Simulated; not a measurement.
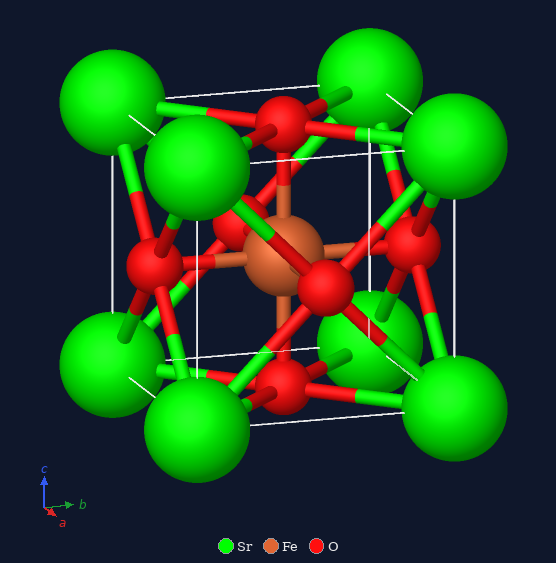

Crystal structure, ball-and-stick style, seen slightly off an axis. The outline marks the conventional unit cell.

Lattice: a = 3.709 Å, b = 3.709 Å, c = 3.709 Å, α = 90.00°, β = 90.00°, γ = 90.00°.

Connected in the drawing: Fe–O up to 2.34 Å, O–Sr up to 3.30 Å (cut-off distances).

**Which compound is drawn?**

SrFeO$_{3}$. The cell holds 1 Sr, 1 Fe, 3 O, counting shared atoms by their share.

**Space group?**

Pm-3m (No. 221), with Sr on 1a, Fe on 1b and O on 3c.

**What is the name of this structure type?**

Cubic perovskite.

**What lies around Fe?**

Six O in an octahedral arrangement at about 1.9 Å.

**What is the topology of the bonding, in broad terms?**

The bonds build a three-dimensional framework.

It goes back to a structure listed in the Materials Project. The cell was then strained or its atoms displaced on purpose. A calculation with the program used it as input.

At this level of theory the run's own cell isn't at rest (compressed, at 13 GPa), so its distances can differ from those at equilibrium, the more so the softer the solid.

Run time: a run of the PBEsol single point behind this (5 atoms in its input) took 4.6 s on 2 threads of Intel Xeon 6975P-C (Granite Rapids), with a peak memory of 0.5 GiB. The command was `dft run input.yaml --threads 2 --pin off --max-ram 5120MiB --backend cpu --events-out ev --progress --plain --runs-dir out`. The host was shared, and the program was a development build.
